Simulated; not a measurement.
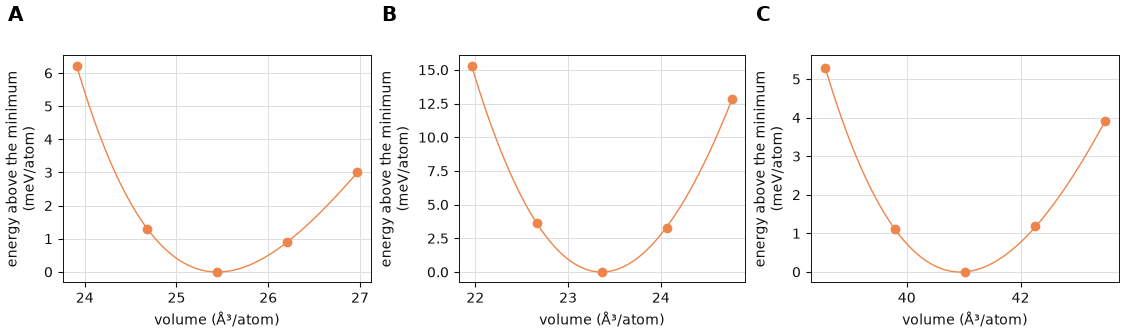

Each panel shows the energy above the minimum against volume for one of these solids: CaCuSb, P6_3/mmc (No. 194); I, Fmmm (No. 69); ZrSeS, P3m1 (No. 156).

Calculation: third-order Birch-Murnaghan fit to density functional energies at scaled volumes of the given relaxed cell, shape and atoms relaxed at each volume (as far as symmetry leaves them free); energies count from the fitted minimum; plane waves with PAW datasets, Γ-centred k mesh. Level: r2SCAN, no spin polarisation.

Q: Which panel belongs to which solid?

A: A is ZrSeS (energy above the minimum from 0.0 meV/atom to 6.2 meV/atom, V0 25.45 Å³/atom, B0 15.3 GPa); B is CaCuSb (energy above the minimum from 0.0 meV/atom to 15.3 meV/atom, V0 23.36 Å³/atom, B0 53.1 GPa); C is I (energy above the minimum from 0.0 meV/atom to 5.3 meV/atom, V0 40.94 Å³/atom, B0 9.95 GPa).

For I, limits of the calculation: no spin polarisation, a magnetic state may lie lower; pressure derivative unusual.

For ZrSeS, limits of the calculation: odd k mesh can miss points on the zone edge; pressure derivative unusual.

Wall time of the runs, where recorded: r2SCAN fixed-volume relaxation (12 runs), 64 s to 2.5 min each; r2SCAN cell relaxation (3 runs), 77 s to 4.2 min each. They ran on one thread of Arm Neoverse V1 (where recorded). Each time covers all that its run computed. Some hosts were shared with other jobs. The program was a development build.
